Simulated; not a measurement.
Convergence test: the k-point mesh is varied and all else is held.
The run: W$_{3}$N$_{4}$ (Pm-3m, 7 atoms in the cell), by the program, DFT PBE, scalar-relativistic, plane waves, PAW; cutoff 420 eV, Gaussian smearing of 0.1 eV.
ΔE is the free energy less its value at the densest setting, 14×14×14.
Dashed lines or grey bands mark the tolerance: 1 meV/atom and 0.1 GPa.
On logarithmic panels, open markers lie below the reference value and filled ones above.
Values: 1×1×1, 2×2×2, 4×4×4, 6×6×6, 8×8×8, 10×10×10, 12×12×12 and 14×14×14.

How do the results converge (to 1 meV/atom and 0.1 GPa)?

The free energy at the last setting but one, 12×12×12, is still more than 1 meV/atom from the densest setting's value, so the scan doesn't show it converged. The closer agreement at 10×10×10 is by chance. It is off by 4500 meV/atom at 1×1×1, 17 meV/atom at 6×6×6 and 1.5 meV/atom at 12×12×12. The pressure is within 0.1 GPa of the densest setting's value from 10×10×10 on. It is off by 56 GPa at 1×1×1, 1.5 GPa at 4×4×4 and 0.2 GPa at 8×8×8. The system is metallic at this level, and the Fermi surface makes the k-point sum converge slowly and unevenly.

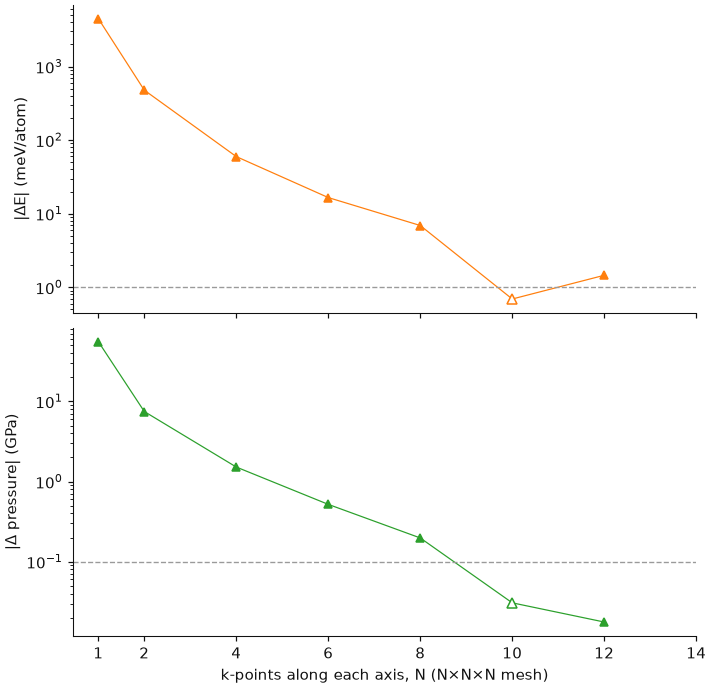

Run times: 8 timed runs behind this (PBE single point; inputs of 7 atoms) took 1.6 to 15 s of wall time each (median 4.4 s), on 2 threads of Arm Neoverse N1 or Intel Xeon at 2.5 GHz (Skylake/Cascade Lake). The hosts were shared, so the times are rough. The program was a development build.
